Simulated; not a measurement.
System: Li₃Sb, space group Fm-3m (No. 225), 4 atoms in the primitive cell, relaxed with r2SCAN; cubic a = 6.542 Å. Starting point: r2SCAN, built-in PAW set, no spin polarisation, no spin-orbit coupling, 6×6×6 k mesh, 500 eV cutoff, fixed occupations. Many-body step: G0W0 with empty bands 208, screening cutoff 120 eV and frequency treatment contour deformation.

In r2SCAN the smallest gap over these k points is 1.11 eV, with direct gaps of 3.01 eV at Γ, 3.31 eV at X and 3.34 eV at L.

What does G0W0 give?

Answer. Over the k points that were corrected, the smallest gap goes from 1.11 eV in r2SCAN (Γ to X) to 1.51 eV in G0W0 (Γ to X), a change of +0.40 eV (+37 %). Counted from the valence top, the lowest empty level moves by +0.40 eV at Γ, +0.40 eV at X and +0.43 eV at L; over the 11 points that were corrected the shifts run from +0.38 to +0.43 eV: a spread of 0.05 eV on a mean of 0.41 eV, so one scissor shift describes this level well. Down to 2.5 eV under the top, the filled levels drop by about 0.03 eV more for each eV of depth, so the valence band is stretched by about 3 %.

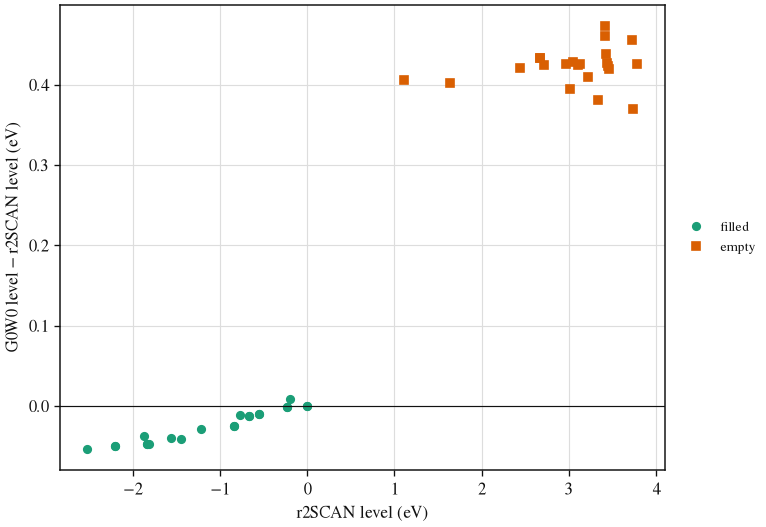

Change of each level from r2SCAN to G0W0 against its r2SCAN energy, both sets counted from their own valence top.

| k point | r2SCAN direct gap (eV) | G0W0 direct gap (eV) |
| --- | --- | --- |
| Γ | 3.01 | 3.41 |
| X | 3.31 | 3.76 |
| L | 3.34 | 3.78 |

Spin-orbit coupling is left out, which matters for Sb. The PAW data sets were made with another functional. The cell comes from a database of computed structures, and whether it is the stable form of this composition wasn't checked. Bands, cutoffs and mesh are finite, so these values aren't at the basis limit.

The run behind this (4 atoms in its input) took 53 s on one NVIDIA H100 GPU, with 2 threads of AMD EPYC 7R13 (Zen 3). The host was shared with other jobs. The program was a development build.
